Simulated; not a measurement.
System: Mo, space group P6/mmm (No. 191).

Structure:
```
CELL_PARAMETERS angstrom
-1.37117 -2.37493 0.00000
1.37117 -2.37493 0.00000
0.00000 0.00000 9.96828
ATOMIC_POSITIONS crystal
Mo 0.00000 0.00000 0.87500
Mo 0.00000 0.00000 0.12500
Mo 0.00000 0.00000 0.37500
Mo 0.00000 0.00000 0.62500
```

Computed with an electronic-structure code: rigid opening of a crystal across a plane by lengthening cell vector c along the normal, one cut a cell, unrelaxed, by plane-wave density functional theory with PAW datasets, free energies less that of the undisturbed cell; scalar-relativistic. Level: PBEsol, no spin polarisation.

| setting | value |
| --- | --- |
| wave cutoff | 420 eV |
| k mesh | 25×25×6 |
| occupations | Gaussian |
| smearing width | 0.15 eV |
| k shift | (0, 0, 0) (mesh steps) |
| start | relaxed |
| height of the cut | 0 (fraction of cell vector c) |

Describe the result: the separation energy and traction against opening. The opening takes the values −0.30, −0.15, 0.00, 0.25, 0.50, 0.75, 1.00, 1.50, 2.00, 3.00, 4.50, 6.00 Å.

The energy levels off at about 4820 mJ/m², the work of separating the two rigid halves, or 2410 mJ/m² for each new face on average. The energy rises on both sides of the starting structure, which is therefore the lowest of these points. The separation energy is 874.7 mJ/m² at opening −0.30 Å and 4824.8 mJ/m² at 6.00 Å; the lowest computed point is at opening 0.00 Å (0.0 mJ/m²), in a single well. The traction goes from −68 GPa at opening −0.30 Å to 0 GPa at 6.00 Å, not monotonically, with a high of 33 GPa at 0.50 Å. The greatest sampled traction is 32.8 GPa.

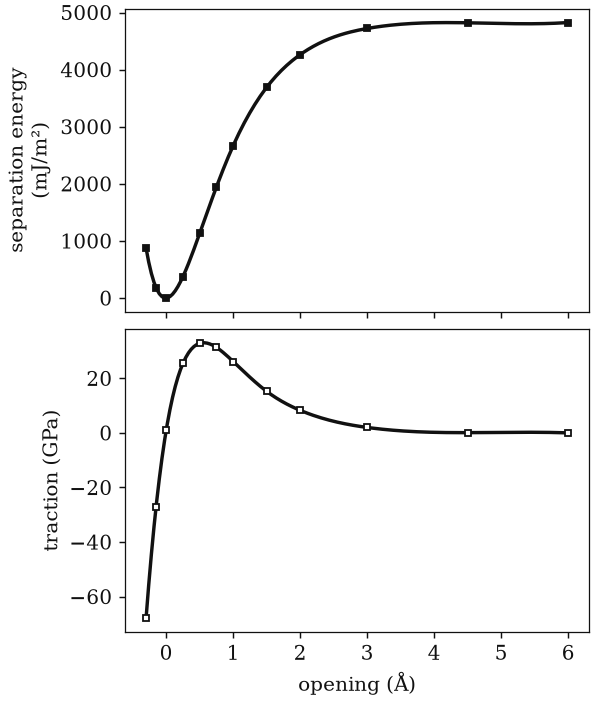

Run times: 12 of the runs behind this (PBEsol single point; inputs of 4 atoms) needed 9.7 to 23 s of wall time each (median 15 s), on 2 threads of Arm Neoverse V2. Launch command: `dft run input.yaml --threads 2 --pin off --max-ram 5120MiB --backend cpu --events-out ev --progress --plain --runs-dir out`. The hosts were shared, so the times are rough. The program was a development build.
